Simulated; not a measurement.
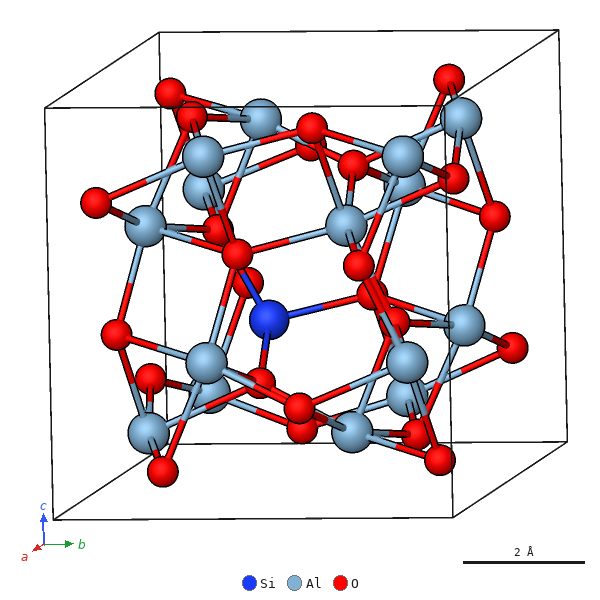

Drawn in the ball-and-stick manner and seen slightly off an axis. One supercell is framed, with atoms on its boundary repeated. The host is Al$_{2}$O$_{3}$, in a cell of 40 sites, and the cell is neutral.

Q: Which defect is modelled here, and what are its neighbours?

A: Silicon on an aluminium site (a substitutional impurity). It is bonded to three O in a trigonal pyramidal arrangement at about 1.8 Å.

Computational set-up: unnamed code, DFT PBE, scalar-relativistic, plane waves, PAW, wavefunction cutoff 420 eV, a 2×2×2 sampling of the Brillouin zone, Gaussian smearing of 0.02 eV, collinear spins.

Q: Does the defect carry a magnetic moment?

A: Yes, a net moment of 1.0 μB per cell in this solution.

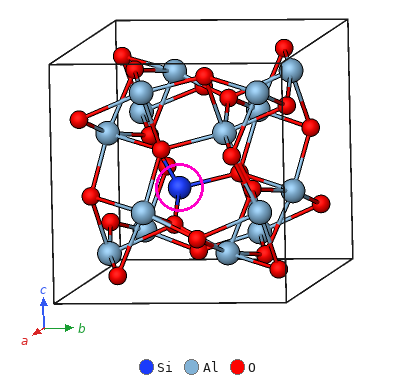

The same cell with a ring at the defect's site.

The atoms were relaxed in the host's cell with DFT PBE, scalar-relativistic, plane waves, PAW.

The PBE relaxation behind this (40 atoms in its input) took 62 s on 8 threads of Arm Neoverse V1, with a peak memory of 1 GiB. The machine was shared, so the time is rough. The program was a development build.
